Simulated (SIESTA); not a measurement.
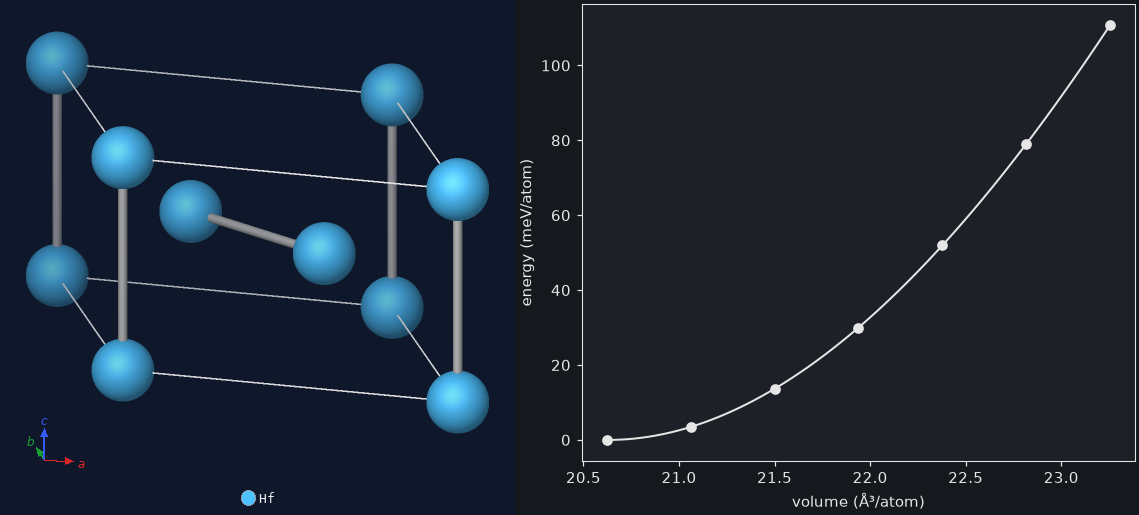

The picture above shows the energy against volume for Hf, space group P6/mmm (No. 191). The conventional cell is drawn beside the plot.

Structure:
```xyz
3
Lattice="4.9623 0.0000 0.0000 -2.4812 4.2975 0.0000 0.0000 0.0000 3.0862" Properties=species:S:1:pos:R:3 pbc="T T T"
Hf    0.0000    0.0000    0.0000
Hf    0.0000    2.8650    1.5431
Hf    2.4812    1.4325    1.5431
```

Calculation (SIESTA 5.4.2): DFT in numerical atomic orbitals with pseudopotentials, no spin polarisation; energies at scaled volumes of the given cell, shape and fractions fixed, counted from the fit's minimum, third-order Birch-Murnaghan fit. Level: LDA.

- k mesh: 6×6×9
- occupations: Fermi–Dirac
- smearing width: 0.05 eV
- potentials: PseudoDojo 0.4 standard, converted to PSML, two zetas on semicore shells
- program settings: basis DZP, mesh cutoff 800 Ry

From this curve and the settings, what does the calculation give for the pressure at the same points?

The pressure falls from 0.05 GPa at volume 20.62 Å³/atom to −12.39 GPa at 23.25 Å³/atom.

```
volume (Å³/atom)  pressure (GPa)
           20.62            0.05
           21.06           -2.51
           21.50           -4.86
           21.94           -7.01
           22.38           -8.97
           22.82          -10.74
           23.25          -12.39
```

Caveats: the fit and the printed pressures may not fully agree, or the minimum may lie near the end of the range; mulliken charges mean little with such far-reaching orbitals; short basis over semicore shells; the atomic fractions, and in a volume scan the shape, are frozen while scaling, which makes layered, chain and framework solids too stiff.

Cost: the LDA equation of state behind this (3 atoms in its input) took 17 min of wall time on one thread of Intel Xeon Platinum 8375C (Ice Lake). The host was shared, so the time is rough.
